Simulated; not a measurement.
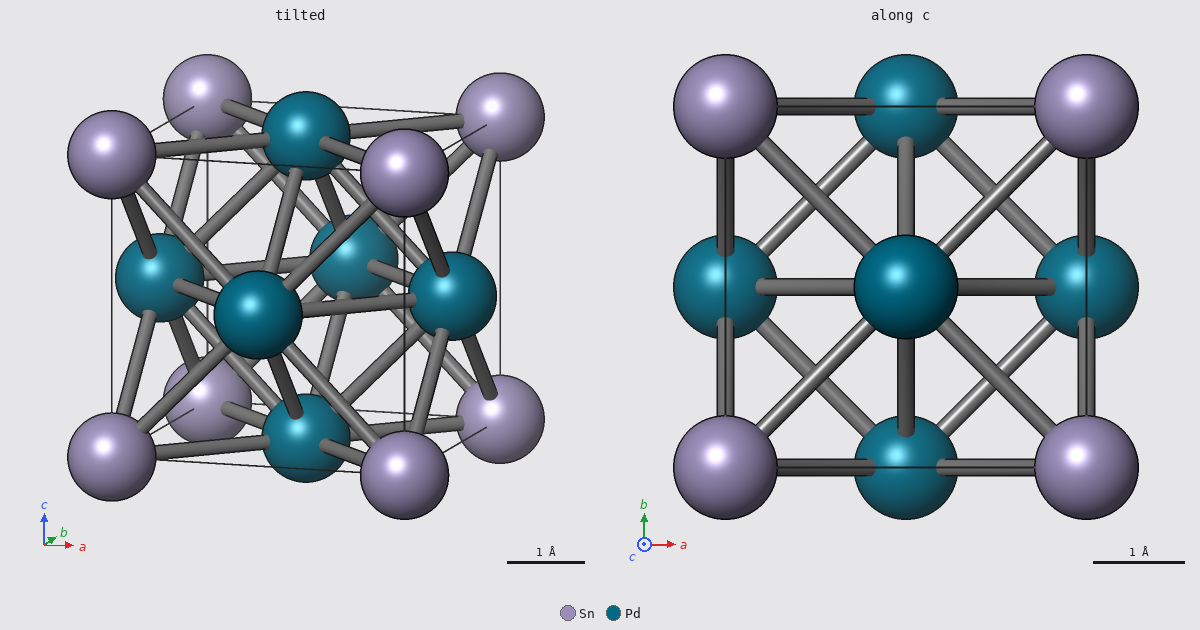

Ball-and-stick drawing of the structure, looking slightly off an axis and along the c axis. The lines enclose the conventional unit cell; boundary atoms appear with their images. Cell: a = 4.00 Å, b = 4.00 Å, c = 4.00 Å, α = 90.00°, β = 90.00°, γ = 90.00°.

The initial geometry was a structure as deposited in the Crystallography Open Database. Earlier steps of the study may have refined or changed the cell and positions. A calculation with the program used it as input.

### Caption:

The structure is one of SnPd3. It takes space group Pm-3m (No. 221) on a primitive cubic lattice. Prototype: Cu₃Au (L1₂) type. Counting shared atoms by their share gives 1 Sn, 3 Pd, or 4 atoms. Sn sits among twelve Pd in a cuboctahedral arrangement at about 2.8 Å. Pd bonds to eight Pd and four Sn in a cuboctahedral arrangement (about 2.8 Å to Pd, 2.8 Å to Sn). The bonds build a three-dimensional framework.

Level of theory and settings: DFT r2SCAN, scalar-relativistic, plane waves, PAW, E_cut = 500 eV, 10×10×10 k-mesh, Gaussian smearing of 0.1 eV, no spin polarisation.

### Predict the gap.

A metal: bands cross the Fermi level.

### What are the atomic charges by Bader's partition?

Sn +0.87 e; Pd -0.29 e.

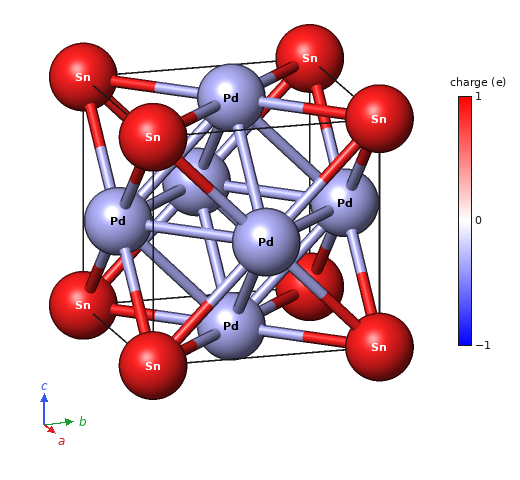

The atoms coloured by those charges. The run's cell of 4 atoms is drawn.

### Has the structure come to rest?

Yes. All forces vanish to within 0.01 eV/Å. The pressure is 0.0 GPa, close to zero.

Timing: the r2SCAN single point behind this (4 atoms in its input) took 53 s of wall time on one thread (processor not recorded). The program was a development build.
